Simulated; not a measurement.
# Band-structure calculation, with input and output: PtTe (part 1 of 2)

PtTe (4 atoms in the cell), computed with DFT, PBEsol, PAW with the program's default frozen-core files, scalar-relativistic, no spin polarisation.

The structure derives from a Materials Project entry. It belongs to a series of runs on one base structure; here: PAW files in place of LAPW. Figures and captions count atoms from 1; the log counts them from 0 in places.

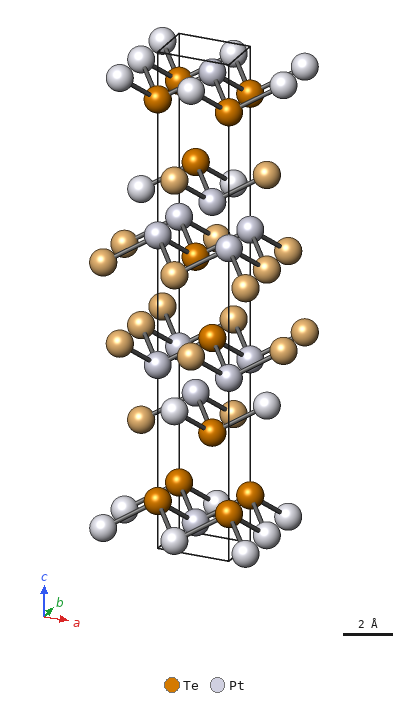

Figure 1. The structure (ball-and-stick view of the cell 3 times as large as that of the calculation, set on its symmetry axes, seen slightly off an axis; neighbours outside the cell are drawn fainter).

## The input
```yaml
crystal:
  lattice:
    - [1.9869027448, 1.1471388346, 6.9227446657]
    - [-1.9869027448, 1.1471388346, 6.9227446657]
    - [0.0, -2.2942776691, 6.9227446657]
  atoms:
    - { symbol: Te, position: [0.90462986, 0.90462986, 0.90462986] }
    - { symbol: Te, position: [0.09537014, 0.09537014, 0.09537014] }
    - { symbol: Pt, position: [0.63059134, 0.63059134, 0.63059134] }
    - { symbol: Pt, position: [0.36940866, 0.36940866, 0.36940866] }
kpoints:
  mp_grid: { grid: [10, 10, 10] }
  band_path:
    path:
      - [0.0, 0.0, 0.0]
      - [0.5, 0.5, 0.5]
      - [0.8150277287, 0.1849722713, 0.5]
      - [0.5, -0.1849722713, 0.1849722713]
      - [0.5, 0.0, 0.0]
      - [0.0, 0.0, 0.0]
      - [0.3424861357, -0.3424861357, 0.0]
      - [0.6575138643, 0.0, 0.3424861357]
      - [0.5, 0.0, 0.5]
    npoints: 14
scf:
  occupations: { method: fermi_dirac, width: 0.08 }
hamiltonian:
  xc: pbesol
  pseudopotentials: { kind: paw }
output:
  forces: true
  stress: true
  eigenvalues: true
  efg: { contact_densities: true }
  populations: true
  bader: true
  dos: { projected: true, de: 0.2, e_range: [-14, 8] }
  write_density: true
  write_potential: true
  elf: true
  volumetric_format: npy
```

Run on 1 thread of Arm Neoverse V1, 24 GiB of memory available, shared host.

Run as:
```bash
dft run input.yaml --threads 1 --pin off --max-ram 4096MiB --backend cpu --events-out ev --progress --plain --runs-dir out
```

## What the program printed
```
basis.fft_grid_basis auto: the FFT boxes are laid along the combinations [[1, -1, 0], [0, 1, 0], [0, -1, 1]] of the cell's own vectors, 3.974, 7.293 and 3.974 Å long. The dense box has 27×50×27 points. Along the cell's own vectors, as sized, it would have 50×50×50, 3.43 times as many. Of the 12 symmetry operations that the crystal satisfies within crystal.symmetry.tolerance (time reversal apart; of a slab, those that keep its plane) the dense box along the cell's own vectors carries 12, and the one as laid loses 8 of those. basis.fft_grid_basis: typed keeps the cell's own vectors: state it where this run's energies or levels are differenced outside the engine with another run's, or held beside a run that keeps those vectors. Those combinations have planes normal to reciprocal vector 3, as the cell's own vectors have. Each planar average written beside output.write_density, output.write_potential has a row for each plane of the box: 27. The volumetric files lie along those combinations, not along the cell's own vectors: a cube or XSF file states them, and fields.json those of NumPy files.
Te, Pt: output.efg is read without spin–orbit coupling, which moves field gradients at and beside such atoms by some per cent and up to a factor of two; PAW files take it under magnetization.noncollinear and magnetization.spin_orbit
Engine: dft, aarch64-unknown-linux-gnu
Pseudopotentials: kind: paw
Pseudopotential: Te, paw, valence charge 16, recommended cutoff 420 eV (normal), Te.paw
Pseudopotential: Pt, paw, valence charge 18, recommended cutoff 420 eV (normal), Pt.paw
Functional definition: PBEsol
  exchange = pbesol_x
  correlation = pbesol_c
Crystal: 4 atoms, lattice volume = 94.672 Å³
Basis set: ecut = 420 eV, 1853 PW (Γ), FFT grids on a1−a2, a2, −a2+a3, exchange–correlation on 54×100×54 points (8 copies of the dense FFT grid, shifted against one another)
Bands: 41, of which v1, the nominal top of the filled ones, is band 34 counted from 1 (33 counted from 0)
Symmetry: 12 space group operations
Space group: R-3m (ITA 166), of the structure as read, at distance tolerance 4.6e-5 Å
k-points: 116 of 1000
Non-local potential: Te, projectors of the file, l = 0: 2, l = 1: 2, l = 2: 2, l = 3: 2
Non-local potential: Pt, projectors of the file, l = 0: 3, l = 1: 2, l = 2: 2, l = 3: 1
PAW form: soft (Blöchl's): semilocal exchange-correlation on the pseudo side does not see the compensation charge
PAW frozen core: Te, regenerated for the run's functional, and the local potential with it (the file was generated under x = pbe(κ = 0.804, μ = 0.2195149727645171), c = pbe(β = 0.06672455060314922))
PAW frozen core: Pt, regenerated for the run's functional, and the local potential with it (the file was generated under x = pbe(κ = 0.804, μ = 0.2195149727645171), c = pbe(β = 0.06672455060314922))
PAW one-centre angular grid: Te, 590 points (default); XC on 64 Gauss nodes
PAW one-centre angular grid: Pt, 590 points (default); XC on 64 Gauss nodes
Initial density: superposition of atomic densities (neutral atoms: chi_scale 0, normalization atom), corrected by the library's trained network
Initial wavefunctions: pseudopotential atomic-orbital guess
Functional: x = pbesol(κ = 0.804, μ = 0.12345679012345678), c = pbesol(β = 0.046)
SCF iter   1: F=—  HF=-38571.998213 eV  |F-HF|=—  |Δ(HF+E_count)|=         —  Δρ=4.85e-3  dr2=2.09e-2  ethr=1.77e-3  ⟨swp⟩=6.5  Hψ=19014  notcnv=0  defer=14
preconditioner: auto → LDOS  [metal: Δε(μ)=0.018 eV  Ē_g=8.595 eV  σ=0.080 eV  W_gap=0.06  n_scr=28 (ndim 8)  ℏωp=21.6 eV  f_vac=0.032  D(μ)=1.83/eV (n_scr^D=10)  β→1.0]
SCF iter   2: F=—  HF=-38571.998347 eV  |F-HF|=—  |Δ(HF+E_count)|=   1.34e-4  Δρ=3.22e-3  dr2=1.30e-2  ethr=3.08e-5  ⟨swp⟩=2.0  Hψ=9396  notcnv=0  defer=117
SCF iter   3: F=—  HF=-38571.994286 eV  |F-HF|=—  |Δ(HF+E_count)|=   4.06e-3  Δρ=7.95e-4  dr2=8.66e-4  ethr=1.91e-5  ⟨swp⟩=2.0  Hψ=7945  notcnv=0  defer=117
SCF iter   4: F=—  HF=-38571.994077 eV  |F-HF|=—  |Δ(HF+E_count)|=   2.09e-4  Δρ=1.54e-4  dr2=3.06e-5  ethr=1.27e-6  ⟨swp⟩=2.0  Hψ=7177  notcnv=0  defer=117
SCF iter   5: F=—  HF=-38571.994074 eV  |F-HF|=—  |Δ(HF+E_count)|=   3.27e-6  Δρ=4.30e-5  dr2=2.01e-6  ethr=4.49e-8  ⟨swp⟩=2.0  Hψ=7646  notcnv=0  defer=117
SCF iter   6: F=-38571.994073 eV  HF=-38571.994073 eV  |F-HF|=2.18e-8  |Δ(HF+E_count)|=   3.03e-7  Δρ=1.30e-5  dr2=9.78e-8  ethr=1.47e-10  ⟨swp⟩=12.4  Hψ=37044  notcnv=0
SCF 1 converged in 6 iterations: F = -38571.994073 eV  dr2 = 9.78e-8
  greatest PAW one-centre occupation: 1.000 electrons in one spin orbital (limit 2), on the Pt atom at site 3 (counted from 0), in its partial waves of l = 0
```

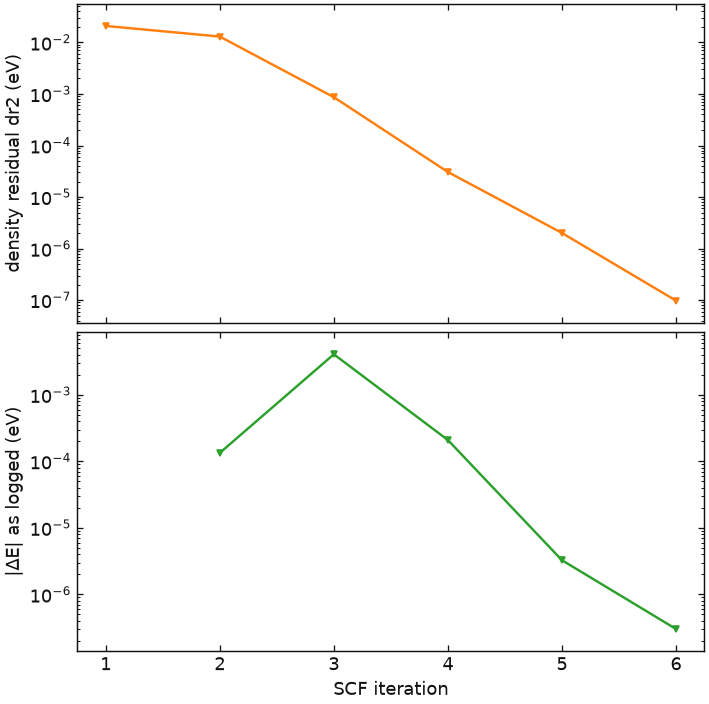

Figure 2. Convergence of the self-consistent field: density residual dr2 and size of the energy change against the SCF iteration. The residual falls at every step.

```
NSCF: frozen V_eff on 113 k-points
SCF converged after 6 iterations
Free energy (F): -38571.994073 eV
Harris-Foulkes:  -38571.994073 eV  (|F-HF|=2.18e-8)
Internal energy: -38571.955441 eV  (E = F + TS)
E sigma→0 (E₀):  -38571.974757 eV
Entropy (-TS):   -0.038633 eV (-9.658 meV/atom)
Fermi energy:    13.564320 eV
--- Per-component energies (eV) ---
  E_band       = -988.341692
  E_kinetic    = 1639.680118
  E_local      = -7479.550307  (includes V_loc(G=0)·N_el)
  E_nonlocal   = -210.171979
  E_hartree    = 3610.508012
  E_xc         = -768.048616
  E_vxc        = -814.034680  (∫ρ·V_xc dr)
  E_paw        = -27803.572439  (= ΣΔE_a)
  E_vpaw       = -1345.277868  (= ΣTr[D̂ρ^β])
  E_aug_tail   = -0.000004  (compensation charges beyond the density's cutoff)
  E_ewald      = -7562.123819
  E_core_change = 1.323593  (= ΣΔE_core)
  E_smearing   = -0.038633  (= −TS)
  E_closure    = -0.000000  (closes the sum)
  Σ components = -38571.994073   (vs F -38571.994073, Δ=0.00e0)
--- Forces (eV/Å), atoms counted from 1 ---
  atom   1  Te     0.00000000     0.00000000     0.01669299
  atom   2  Te    -0.00000000    -0.00000000    -0.01669299
  atom   3  Pt     0.00000000     0.00000000     0.17207877
  atom   4  Pt    -0.00000000    -0.00000000    -0.17207877
  max |Σ_I F_I| component: 2.78e-17 eV/Å
--- Stress (GPa, compression-positive) ---
       -2.381345      -0.000000       0.000000
       -0.000000      -2.381345      -0.000000
        0.000000      -0.000000      -2.842470
  P = ⅓ Tr σ = -2.5351 GPa (-25.351 kbar)
--- PAW observables at the nuclei: V_zz in 10²¹ V/m², potentials from the cell's mean, atoms counted from 1 ---
  atom   1  Te V_zz =   -10.254725   η = 0.0000   by run symmetry: allowed
            electrostatic potential = -8652.987974 V   contact ρ = 1466671.444042 e/Å³
  atom   2  Te V_zz =   -10.254725   η = 0.0000   by run symmetry: allowed
            electrostatic potential = -8652.987974 V   contact ρ = 1466671.444042 e/Å³
  atom   3  Pt V_zz =    +0.862546   η = 0.0000   by run symmetry: allowed
            electrostatic potential = -16117.279241 V   contact ρ = 12069383.132357 e/Å³
  atom   4  Pt V_zz =    +0.862546   η = 0.0000   by run symmetry: allowed
            electrostatic potential = -16117.279241 V   contact ρ = 12069383.132357 e/Å³
--- Band table (eV; the first three rows and the last of 116) ---
  k-point 0: bands = ["-84.8465", "-84.8269", "-39.1479", "-39.1479", "-39.0271", "-39.0271", "-38.9790", "-38.8813", "-23.6677", "-23.6677", "-23.6663", "-23.6663", "-23.6368", "-23.6368", "-23.6352", "-23.6352", "-23.6254", "-23.6228", "0.4610", "1.7274", "7.0026", "8.1781", "8.1781", "8.8533", "8.8533", "9.1711", "10.5870", "10.5870", "11.6224", "11.6224", "11.8522", "14.1958", "14.3969", "14.3969", "14.6899", "16.3246", "16.3246", "18.1068", "19.4860", "20.0276", "20.0276"]
  k-point 1: bands = ["-84.8461", "-84.8274", "-39.1494", "-39.1480", "-39.0372", "-39.0259", "-38.9692", "-38.8817", "-23.6677", "-23.6674", "-23.6664", "-23.6660", "-23.6370", "-23.6368", "-23.6353", "-23.6350", "-23.6252", "-23.6226", "0.5614", "1.7685", "7.1030", "8.1991", "8.2268", "8.7088", "8.9818", "9.2220", "10.3191", "10.4360", "11.6065", "11.6432", "11.9211", "13.2977", "14.3170", "14.5830", "15.2753", "15.6253", "16.0867", "18.6459", "19.3624", "19.7629", "20.2658"]
  k-point 2: bands = ["-84.8449", "-84.8286", "-39.1530", "-39.1478", "-39.0559", "-39.0227", "-38.9510", "-38.8829", "-23.6679", "-23.6666", "-23.6666", "-23.6651", "-23.6374", "-23.6368", "-23.6355", "-23.6346", "-23.6246", "-23.6221", "0.8411", "1.8868", "7.3270", "8.0779", "8.2792", "8.6388", "9.2844", "9.3348", "10.0813", "10.1199", "11.4921", "11.5798", "11.8667", "12.3268", "13.7838", "14.1032", "14.7844", "15.5636", "16.3205", "18.3712", "19.1578", "19.9038", "20.8208"]
  k-point 115: bands = ["-84.8465", "-84.8269", "-39.1479", "-39.1479", "-39.0271", "-39.0271", "-38.9790", "-38.8813", "-23.6677", "-23.6677", "-23.6663", "-23.6663", "-23.6373", "-23.6373", "-23.6348", "-23.6348", "-23.6251", "-23.6232", "0.9478", "1.0420", "8.1954", "8.1954", "8.2583", "8.5725", "8.8139", "8.8139", "10.5959", "10.5959", "11.6337", "11.6337", "11.8871", "11.9657", "14.7964", "14.7964", "15.6779", "15.6779", "16.8717", "18.0274", "18.5747", "20.3724", "20.3724"]
--- Löwdin populations: 4 sites ---
  site symbol       q [e]
     0     Te     15.9031
     1     Te     15.9031
     2     Pt     17.8875
     3     Pt     17.8875
  spilling = 0.006158 (of n_electrons = 68.000000)
--- Bader charges: 4 sites ---
  site symbol  charge [e]  shift [e]
     0     Te      0.4034     0.0012
     1     Te      0.4034     0.0012
     2     Pt     -0.4034     0.0012
     3     Pt     -0.4034     0.0012
  estimated error of the sums over rays = 4.0e-4 e
```

## File bader_charges.tsv
```
# site	symbol	x_ang	y_ang	z_ang	partial_charge_e	electrons	volume_ang3	relative_density_drop	shared_charge_e	partial_wave_shift_e
# quadrature_error_electrons = 4.0e-4
0	Te	0.0000	0.0000	18.7876	0.40339	51.59661	27.14	-	0.40339	0.00117
1	Te	0.0000	0.0000	1.9807	0.40340	51.59660	27.14	-	0.40340	0.00117
2	Pt	0.0000	0.0000	13.0963	-0.40338	78.40338	20.20	-	-0.40338	0.00117
3	Pt	0.0000	0.0000	7.6720	-0.40341	78.40341	20.20	-	-0.40341	0.00117
```

Run time: the run behind this (4 atoms in its input) took 78 s (wall time) on one thread of Arm Neoverse V1. The machine was shared, so the time is rough. The program was a development build.
